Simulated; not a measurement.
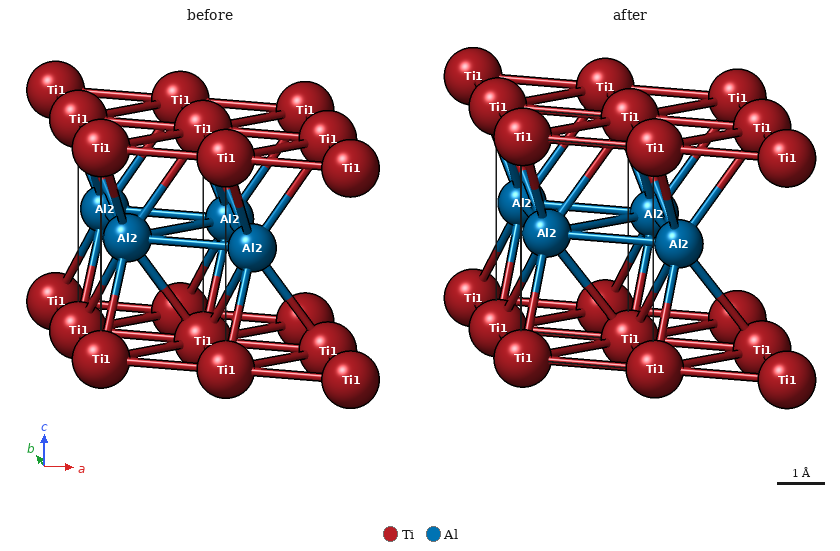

Left: a symmetric starting cell of TiAl. Right: the same structure after one change, at the same scale. Style: ball-and-stick. Shown: the cell of the calculation, repeated 2 × 2 × 1 with one cell outlined, from a free direction.

Computed with an electronic-structure code, DFT PBE, scalar-relativistic, plane waves, PAW. Settings: plane-wave cutoff 420 eV; k-point mesh 18 × 18 × 10; occupations gaussian; smearing width 0.1 eV; no spin polarisation.

Question: What was changed?

Answer: The cell is strained by +5.9 % along a, +4.8 % along c, +4.0 % along [1 2 0] (volume +15.4 %) and atoms are displaced by 0.10 Å relative to the cell: Al2 0.10 Å along [−1 −2 0], Ti1 0.10 Å along [1 2 0]. No relaxation follows. The starting cell wasn't computed here and needn't be at equilibrium, so the pressure needn't be due to the change alone.

Question: How do the computed properties respond?

Answer: Among the bonded contacts that change: Al–Ti 2.866 → 2.881 to 3.075 Å, Al–Al 2.867 → 2.996 to 3.037 Å, Ti–Ti 2.867 → 2.996 to 3.037 Å. The space group (tolerance 0.01 Å) goes from P-6m2 (No. 187) to Amm2 (No. 38). The pressure is −10.9 GPa (not all of it need come from the change, since the unchanged cell can be under pressure at this level too). The principal stresses (compression positive) are −8.3 GPa along [1 2 0], −12.0 GPa along c, −12.4 GPa along a. The largest forces, 0.37 eV/Å, act on Ti1 and Al2; on Al2 it points along [1 2 0]. The forces point straight back along the displacements (cosine −1.00).

The PBE single point behind this (2 atoms in its input) took 10 s (wall time) on one thread (processor not recorded). The program was a development build.
